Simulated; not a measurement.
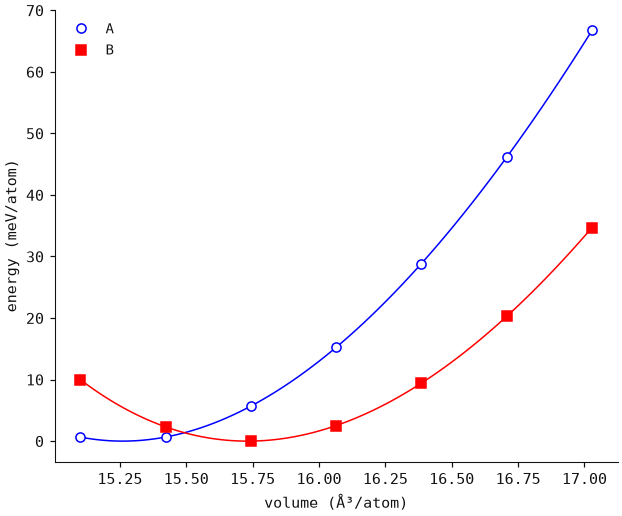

The figure compares two calculations of the energy against volume, each curve from its own zero. The first is for TiAl, space group Pm-3m (No. 221).

The cell holds 2 atoms.

Computed with an electronic-structure code: plane-wave DFT, no spin polarisation; energies at scaled volumes of the given cell, shape and fractions fixed, counted from the fit's minimum, third-order Birch-Murnaghan fit. Level: LDA.

| setting | value |
| --- | --- |
| k mesh | 8×8×8 |
| occupations | Fermi–Dirac |
| smearing width | 0.05 eV |
| potentials | built-in PAW |
| wave cutoff | 420 eV |
| density cutoff | 1680 eV |

In the second, the level changes from LDA to PBEsol. The second calculation uses k mesh 8×8×8.

Which of A and B is the second calculation, and what did the change do?

B. The equilibrium volume rises from 15.26 to 15.73 Å³/atom (+3.1 %) and the bulk modulus falls from 126 to 119 GPa (−5.6 %).

V0 and the bulk modulus come from third-order Birch–Murnaghan fits.

Timing: 16 timed runs behind this (inputs of 2 atoms) needed 0.61 to 5.5 s of wall time each (median 0.77 s), on 2 threads of Arm Neoverse V1. The hosts were shared with other jobs. The program was a development build.
